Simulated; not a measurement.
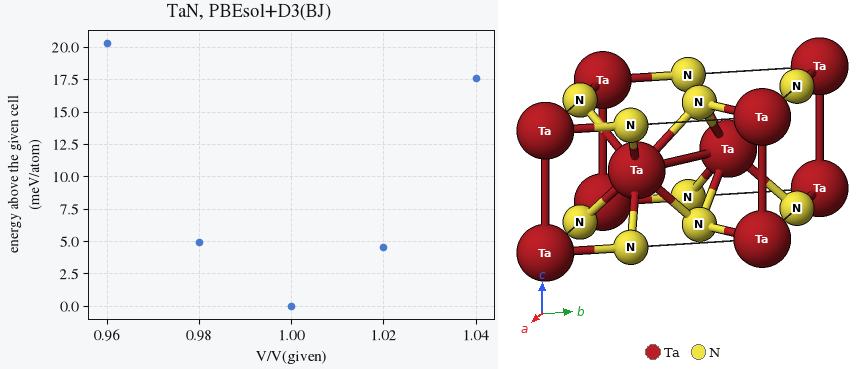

The picture above shows the energy above the given cell against V/V(given) for TaN, space group P-62m (No. 189). The conventional cell is drawn beside the plot.

Cell as given: a = 5.148 Å, b = 5.148 Å, c = 2.875 Å, α = 90.00°, β = 90.00°, γ = 120.00°; 6 atoms.

How it was computed, with an electronic-structure code: plane-wave density functional theory, PAW datasets, Gaussian smearing 0.05 eV: equation of state, the given zero-pressure cell scaled in volume with shape and atoms relaxed. Level: PBEsol with D3(BJ), collinear spin. The state reached is without moments.

```tsv
setting	value
exact exchange fraction	0
fraction rule	fixed
exchange screening	0 1/Å
wave cutoff	420 eV
k mesh	6×6×8
```

V(given) is 11.00 Å³/atom.

The numbers behind the figure:

| V/V(given) | energy above the given cell (meV/atom) |
| --- | --- |
| 0.96 | 20.29 |
| 0.98 | 4.92 |
| 1.00 | 0.00 |
| 1.02 | 4.58 |
| 1.04 | 17.61 |

Limits of the calculation: filled bands differ between k-points; no spin-orbit coupling, which matters for these elements; in some of the runs the starting moments died away.

Cost: 5 of the runs behind this (inputs of 6 atoms) needed 11 to 25 s of wall time each (median 25 s), on 4 threads of Arm Neoverse V2. Launch command: `dft run input.yaml --threads 4 --pin off --max-ram 8192MiB --backend cpu --events-out ev --progress --plain --runs-dir out`. The hosts were shared, so the times are rough. The program was a development build.
